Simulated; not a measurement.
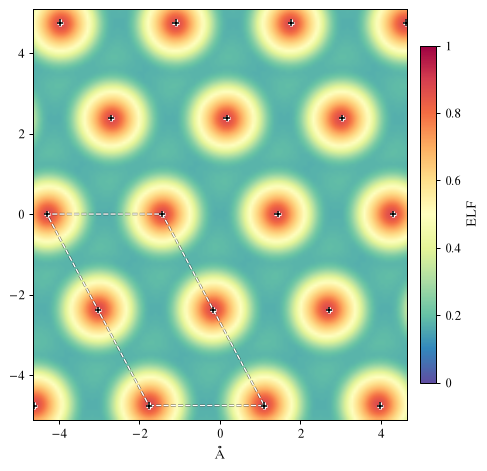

The electron localisation function on a plane through atoms (crosses mark nuclei in the plane).

The calculation used DFT LDA, scalar-relativistic, plane waves, PAW.

Candidates:
A. ZnO, a = 5.44 Å, b = 5.44 Å, c = 3.20 Å, α = 90.00°, β = 90.00°, γ = 90.00°. Space group P4₂/mnm; a cell that goes back to a database of computed crystals (as listed there, or changed since), not necessarily the ambient phase.
B. Ag, a = 3.81 Å, b = 3.81 Å, c = 2.87 Å, α = 90.00°, β = 131.71°, γ = 90.00°. Space group I4/mmm; a structure from a database of computed crystals, not necessarily the ambient phase; changed on purpose from its base cell (band edges of the strained film's bulk); computed pressure about 5 GPa in this cell.

> Which candidate gave the map?

Candidate B: Ag on the (110) plane of the calculation cell, which holds Ag. Ag–Ag (2.70 Å): the ELF is about 0.20 at the midpoint (no localised pair shows between them). Ag–Ag (2.87 Å): the ELF is about 0.15 at the midpoint (no shared electron pair shows on this line).

Wall times: LDA single point (2 atoms), 13 s on 4 threads of AMD EPYC (Zen 3); LDA cell relaxation (8 atoms), 2.6 min on 2 threads of Intel Xeon at 2.5 GHz (Skylake/Cascade Lake). The times give a sense of scale, and aren't a controlled comparison. The hosts were shared, so the times are rough. The program was a development build.
